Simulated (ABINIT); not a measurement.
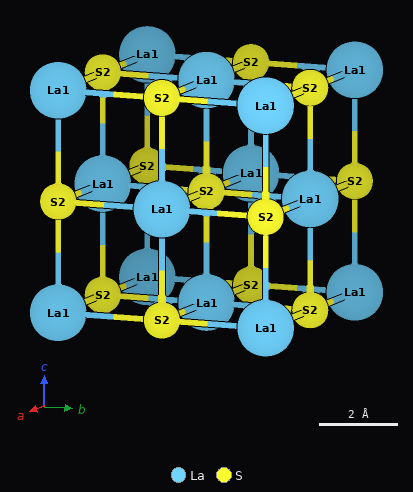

Figure 1. The structure as given in the input (ball-and-stick view of the cell 4 times as large as that of the calculation, set on its symmetry axes, seen slightly off an axis; atoms are numbered from 1 in the order of the input). An atom can appear more than once, as a periodic image. Near neighbours in the periodic cell (some may lie outside the picture): La has 6 S at 2.93 Å; S has 6 La at 2.93 Å.

Phonon bands calculation of LaS (part 1 of 4)

LaS (Fm-3m, 2 atoms in the cell), computed with Kohn-Sham DFT of a periodic cell, PBEsol, PseudoDojo NC SR PBEsol v0.4.1 standard, no spin polarisation (ABINIT 10.8.3).

The structure derives from an entry of the Crystallography Open Database.

## Input file
```
# Datasets
ndtset 4

# Pseudopotentials
pp_dirpath "./"
pseudos "La.upf, S.upf"

# Structure
acell 3*1.0
rprim
     0.0000000000     5.5312283668     5.5312283668
     5.5312283668     0.0000000000     5.5312283668
     5.5312283668     5.5312283668     0.0000000000
ntypat 2
znucl 57 16
natom 2
typat 1 2
xred
            0.0            0.0            0.0
            1/2            1/2            1/2

# Plane-wave basis
ecut 50.0

# k points
ngkpt 4 4 4
nshiftk 4
shiftk
     0.5000000000     0.5000000000     0.5000000000
     0.5000000000     0.0000000000     0.0000000000
     0.0000000000     0.5000000000     0.0000000000
     0.0000000000     0.0000000000     0.5000000000

# Exchange and correlation
ixc -116133

# Bands and occupations
nband 20
occopt 3
tsmear 0.05 eV

# SCF cycle
nstep 80

# Output
prteig 0
prtebands 0
prtwf 0
prtden 0
prtpot 0

# Dataset 1: ground state
kptopt1 1
tolvrs1 1.0e-15
prtwf1 1
tolwfr1 1.0e-14
nbdbuf1 4
nline1 6

# Dataset 2: response at q = 0 to atomic displacements
rfphon2 1
rfatpol2 1 2
rfdir2 1 1 1
getwfk2 1
kptopt2 2
nqpt2 1
qpt2 0.0 0.0 0.0
tolvrs2 1.0e-9

# Dataset 3: atomic displacements at q = 0.5 0.0 0.0
rfphon3 1
rfatpol3 1 2
rfdir3 1 1 1
getwfk3 1
kptopt3 3
nqpt3 1
qpt3 1/2 0.0 0.0
tolvrs3 1.0e-9

# Dataset 4: atomic displacements at q = 0.5 0.5 0.0
rfphon4 1
rfatpol4 1 2
rfdir4 1 1 1
getwfk4 1
kptopt4 3
nqpt4 1
qpt4 1/2 1/2 0.0
tolvrs4 1.0e-9
```

## File mrgddb.in
```
merged_DDB
LaS
4
runo_DS1_DDB
runo_DS2_DDB
runo_DS3_DDB
runo_DS4_DDB
```

## File anaddb.abi
```
ddb_filepath "merged_DDB"
output_file "anaddb.abo"
outdata_prefix "ana"
asr 1
chneut 0
dipdip 0
dieflag 0
enunit 0
ifcflag 1
brav 1
ngqpt 2 2 2
nqshft 1
q1shft 0.0 0.0 0.0
nqpath 10
ndivsm 6
qpath
     0.0000000000     0.0000000000     0.0000000000
     0.5000000000     0.0000000000     0.5000000000
     0.5000000000     0.2500000000     0.7500000000
     0.3750000000     0.3750000000     0.7500000000
     0.0000000000     0.0000000000     0.0000000000
     0.5000000000     0.5000000000     0.5000000000
     0.6250000000     0.2500000000     0.6250000000
     0.5000000000     0.2500000000     0.7500000000
     0.5000000000     0.5000000000     0.5000000000
     0.3750000000     0.3750000000     0.7500000000
prtdos 2
ng2qpt 20 20 20
dosdeltae 2.0e-5
```

Command:
```bash
mpirun --bind-to none -np 4 abinit run.abi > log 2>&1
mrgddb < mrgddb.in > mrgddb.log 2>&1
anaddb anaddb.abi > anaddb.log 2>&1
```

## What the program printed
```
.Version 10.8.3 of ABINIT
 DATASET    1 : space group Fm -3 m (#225); Bravais cF (face-center cubic)
================================================================================
 Values of the parameters that define the memory need for DATASET  1.
     intxc =       0    ionmov =       0      iscf =       7    lmnmax =       8
     lnmax =       8     mgfft =      50  mpssoang =       4    mqgrid =    3001
     natom =       2  nloc_mem =       1    nspden =       1   nspinor =       1
    nsppol =       1      nsym =      48    n1xccc =    2501    ntypat =       2
    occopt =       3   xclevel =       2
       mpw =        5751          nfft =      125000          nkpt =          10
================================================================================
================================================================================

 DATASET    2 : space group Fm -3 m (#225); Bravais cF (face-center cubic)
================================================================================
 Values of the parameters that define the memory need for DATASET  2 (RF).
     intxc =       0      iscf =       7    lmnmax =       8     lnmax =       8
     mgfft =      50  mpssoang =       4    mqgrid =    3001     natom =       2
  nloc_mem =       1    nspden =       1   nspinor =       1    nsppol =       1
      nsym =      48    n1xccc =    2501    ntypat =       2    occopt =       3
   xclevel =       2
      nfft =      125000          nkpt =         128
================================================================================
================================================================================

 DATASET    3 : space group Fm -3 m (#225); Bravais cF (face-center cubic)
================================================================================
 Values of the parameters that define the memory need for DATASET  3 (RF).
     intxc =       0      iscf =       7    lmnmax =       8     lnmax =       8
     mgfft =      50  mpssoang =       4    mqgrid =    3001     natom =       2
  nloc_mem =       1    nspden =       1   nspinor =       1    nsppol =       1
      nsym =      48    n1xccc =    2501    ntypat =       2    occopt =       3
   xclevel =       2
      nfft =      125000          nkpt =         256
================================================================================
================================================================================

 DATASET    4 : space group Fm -3 m (#225); Bravais cF (face-center cubic)
================================================================================
 Values of the parameters that define the memory need for DATASET  4 (RF).
     intxc =       0      iscf =       7    lmnmax =       8     lnmax =       8
     mgfft =      50  mpssoang =       4    mqgrid =    3001     natom =       2
  nloc_mem =       1    nspden =       1   nspinor =       1    nsppol =       1
      nsym =      48    n1xccc =    2501    ntypat =       2    occopt =       3
   xclevel =       2
      nfft =      125000          nkpt =         256
================================================================================
================================================================================

--------------------------------------------------------------------------------
------------- Echo of variables that govern the present computation ------------
--------------------------------------------------------------------------------
 -outvars: echo values of preprocessed input variables --------
            acell      1.0000000000E+00  1.0000000000E+00  1.0000000000E+00 Bohr
              amu      1.38905500E+02  3.20660000E+01
             ecut      5.00000000E+01 Hartree
           getwfk1          0
           getwfk2          1
           getwfk3          1
           getwfk4          1
              ixc     -116133
           jdtset        1    2    3    4
                       outvar_i_n : Printing only first  50 k-points.
           kptopt1          1
           kptopt2          2
           kptopt3          3
           kptopt4          3
         kptrlatt        4   -4    4     -4    4    4     -4   -4    4
          kptrlen      4.42498269E+01
            natom           2
            nband1         20
            nband2         20
            nband3         20
            nband4         20
           nbdbuf1          4
           nbdbuf2          2
           nbdbuf3          2
           nbdbuf4          2
           ndtset           4
            ngfft          50      50      50
             nkpt1         10
             nkpt2        128
             nkpt3        256
             nkpt4        256
            nline1          6
            nline2          4
            nline3          4
            nline4          4
             nqpt1          0
             nqpt2          1
             nqpt3          1
             nqpt4          1
            nstep          80
             nsym          48
           ntypat           2
                       prtocc : prtvol=0, do not print more k-points.
                       prtocc : prtvol=0, do not print more k-points.
                       prtocc : prtvol=0, do not print more k-points.
           occopt           3
        optdriver1          0
        optdriver2          1
        optdriver3          1
        optdriver4          1
           prtden           0
        prtebands           0
           prteig           0
            prtwf1          1
            prtwf2          0
            prtwf3          0
            prtwf4          0
              qpt1     0.00000000E+00  0.00000000E+00  0.00000000E+00
              qpt2     0.00000000E+00  0.00000000E+00  0.00000000E+00
              qpt3     5.00000000E-01  0.00000000E+00  0.00000000E+00
              qpt4     5.00000000E-01  5.00000000E-01  0.00000000E+00
           rfphon1          0
           rfphon2          1
           rfphon3          1
           rfphon4          1
            rprim      0.0000000000E+00  5.5312283668E+00  5.5312283668E+00
                       5.5312283668E+00  0.0000000000E+00  5.5312283668E+00
                       5.5312283668E+00  5.5312283668E+00  0.0000000000E+00
           shiftk      5.00000000E-01  5.00000000E-01  5.00000000E-01
          spgroup         225
           tolvrs1     1.00000000E-15
           tolvrs2     1.00000000E-09
           tolvrs3     1.00000000E-09
           tolvrs4     1.00000000E-09
           tolwfr1     1.00000000E-14
           tolwfr2     0.00000000E+00
           tolwfr3     0.00000000E+00
           tolwfr4     0.00000000E+00
           tsmear      1.83746611E-03 Hartree
            typat      1  2
                       outvars : Printing only first  50 k-points.
           xangst      0.0000000000E+00  0.0000000000E+00  0.0000000000E+00
                       2.9269999980E+00  2.9269999980E+00  2.9269999980E+00
            xcart      0.0000000000E+00  0.0000000000E+00  0.0000000000E+00
                       5.5312283668E+00  5.5312283668E+00  5.5312283668E+00
             xred      0.0000000000E+00  0.0000000000E+00  0.0000000000E+00
                       5.0000000000E-01  5.0000000000E-01  5.0000000000E-01
            znucl       57.00000   16.00000

================================================================================

 chkinp: Checking input parameters for consistency, jdtset=   1.

 chkinp: Checking input parameters for consistency, jdtset=   2.

 chkinp: Checking input parameters for consistency, jdtset=   3.

 chkinp: Checking input parameters for consistency, jdtset=   4.

================================================================================
== DATASET  1 ==================================================================

--- !DatasetInfo
iteration_state: {dtset: 1, }
dimensions: {natom: 2, nkpt: 10, mband: 20, nsppol: 1, nspinor: 1, nspden: 1, mpw: 5751, }
cutoff_energies: {ecut:  50.0, pawecutdg:  -1.0, }
electrons: {nelect:   1.70000000E+01, charge:   0.00000000E+00, occopt:   3.00000000E+00, tsmear:   1.83746611E-03, }
meta: {optdriver: 0, ionmov: 0, optcell: 0, iscf: 7, paral_kgb: 0, }
...

 Real(R)+Recip(G) space primitive vectors, cartesian coordinates (Bohr,Bohr^-1):
 R(1)=  0.0000000  5.5312284  5.5312284  G(1)= -0.0903958  0.0903958  0.0903958
 R(2)=  5.5312284  0.0000000  5.5312284  G(2)=  0.0903958 -0.0903958  0.0903958
 R(3)=  5.5312284  5.5312284  0.0000000  G(3)=  0.0903958  0.0903958 -0.0903958
 Unit cell volume ucvol=  3.3845019E+02 bohr^3
 Angles (23,13,12)=  6.00000000E+01  6.00000000E+01  6.00000000E+01 degrees

 getcut: wavevector=  0.0000  0.0000  0.0000  ngfft=  50  50  50
         ecut(hartree)=     50.000   => boxcut(ratio)=   2.00889

--- Pseudopotential description ------------------------------------------------
- pspini: atom type   1  psp file is ./La.upf
  57.00000  11.00000  180301                  znucl, zion, pspdat
12 -116133 3 -1 1812                          pspcod,pspxc,lmax,lloc,mmax
     nproj     2     2     2     2

- pspini: atom type   2  psp file is ./S.upf
  16.00000   6.00000  180301                  znucl, zion, pspdat
12 -116133 2 -1 1146                          pspcod,pspxc,lmax,lloc,mmax
     nproj     2     2     2     0

   6.42663356E+02                                ecore*ucvol(ha*bohr**3)
--------------------------------------------------------------------------------

================================================================================

--- !BeginCycle
iteration_state: {dtset: 1, }
solver: {iscf: 7, nstep: 80, nline: 6, wfoptalg: 0, }
tolerances: {tolwfr: 1.00E-14, tolvrs: 1.00E-15, }
...

     iter   Etot(hartree)      deltaE(h)  residm     vres2
 ETOT  1  -46.237894689095    -4.624E+01 1.751E-01 1.117E+02
 ETOT  2  -46.287321459607    -4.943E-02 4.791E-03 6.844E+01
 ETOT  3  -46.292965380889    -5.644E-03 3.842E-03 4.894E-01
 ETOT  4  -46.293055218161    -8.984E-05 1.643E-03 4.361E-02
 ETOT  5  -46.293058830267    -3.612E-06 3.229E-05 8.972E-04
 ETOT  6  -46.293058896702    -6.644E-08 4.242E-05 2.152E-04
 ETOT  7  -46.293058913815    -1.711E-08 1.244E-05 3.236E-06
 ETOT  8  -46.293058914105    -2.898E-10 8.788E-06 2.797E-09
 ETOT  9  -46.293058914109    -4.121E-12 1.140E-05 6.536E-12
 ETOT 10  -46.293058914109    -1.634E-13 9.883E-06 1.242E-13
[... 43 further cycles ...]
 ETOT 54  -46.293058914109     2.771E-13 4.495E-13 2.502E-18
 ETOT 55  -46.293058914109    -4.690E-13 2.707E-13 3.443E-18
 ETOT 56  -46.293058914110    -3.553E-13 1.967E-13 4.546E-19
 ETOT 57  -46.293058914108     1.371E-12 1.185E-13 3.652E-20
 ETOT 58  -46.293058914109    -3.055E-13 8.606E-14 7.078E-22
 ETOT 59  -46.293058914108     3.908E-13 5.188E-14 1.107E-22
 ETOT 60  -46.293058914108    -7.105E-15 3.766E-14 1.425E-21
 ETOT 61  -46.293058914108    -1.421E-13 2.271E-14 4.174E-21
 ETOT 62  -46.293058914109    -3.979E-13 1.648E-14 7.298E-21
 ETOT 63  -46.293058914108     3.126E-13 1.000E-14 1.049E-20

 At SCF step   63  max residual=  1.00E-14 < tolwfr=  1.00E-14 AND vres2   =  1.05E-20 < tolvrs=  1.00E-15 =>converged.

 Cartesian components of stress tensor (hartree/bohr^3)
  sigma(1 1)=  7.10173613E-05  sigma(3 2)=  0.00000000E+00
  sigma(2 2)=  7.10173613E-05  sigma(3 1)=  0.00000000E+00
  sigma(3 3)=  7.10173613E-05  sigma(2 1)=  0.00000000E+00

--- !ResultsGS
iteration_state: {dtset: 1, }
comment   : Summary of ground state results
lattice_vectors:
- [  0.0000000,   5.5312284,   5.5312284, ]
- [  5.5312284,   0.0000000,   5.5312284, ]
- [  5.5312284,   5.5312284,   0.0000000, ]
lattice_lengths: [   7.82234,    7.82234,    7.82234, ]
lattice_angles: [ 60.000,  60.000,  60.000, ] # degrees, (23, 13, 12)
lattice_volume:   3.3845019E+02
convergence: {deltae:  3.126E-13, res2:  1.049E-20, residm:  1.000E-14, diffor: null, }
etotal    :  -4.62930589E+01
entropy   :   0.00000000E+00
fermie    :   3.18835918E-01
cartesian_stress_tensor: # hartree/bohr^3
- [  7.10173613E-05,   0.00000000E+00,   0.00000000E+00, ]
- [  0.00000000E+00,   7.10173613E-05,   0.00000000E+00, ]
- [  0.00000000E+00,   0.00000000E+00,   7.10173613E-05, ]
pressure_GPa:  -2.0894E+00
xred      :
- [  0.0000E+00,   0.0000E+00,   0.0000E+00, La]
- [  5.0000E-01,   5.0000E-01,   5.0000E-01,  S]
cartesian_forces: # hartree/bohr
- [ -0.00000000E+00,  -0.00000000E+00,  -0.00000000E+00, ]
- [ -0.00000000E+00,  -0.00000000E+00,  -0.00000000E+00, ]
force_length_stats: {min:   0.00000000E+00, max:   0.00000000E+00, mean:   0.00000000E+00, }
...

 Integrated electronic density in atomic spheres:
 ------------------------------------------------
 Atom  Sphere_radius  Integrated_density
    1        2.00000          6.09438785
    2        2.00000          3.94936989
================================================================================

 ----iterations are completed or convergence reached----

 Mean square residual over all n,k,spin=   59.437E-16; max=  99.997E-16
 reduced coordinates (array xred) for    2 atoms
       0.000000000000      0.000000000000      0.000000000000
       0.500000000000      0.500000000000      0.500000000000
 rms dE/dt=  0.0000E+00; max dE/dt=  0.0000E+00; dE/dt below (all hartree)
    1       0.000000000000      0.000000000000      0.000000000000
    2       0.000000000000      0.000000000000      0.000000000000

 cartesian coordinates (angstrom) at end:
    1      0.00000000000000     0.00000000000000     0.00000000000000
    2      2.92699999802507     2.92699999802507     2.92699999802507
```

Timing: the ABINIT run behind this took 15 min of wall time on 4 MPI ranks of Intel Xeon 6975P-C (Granite Rapids). The host was shared, so the time is rough.
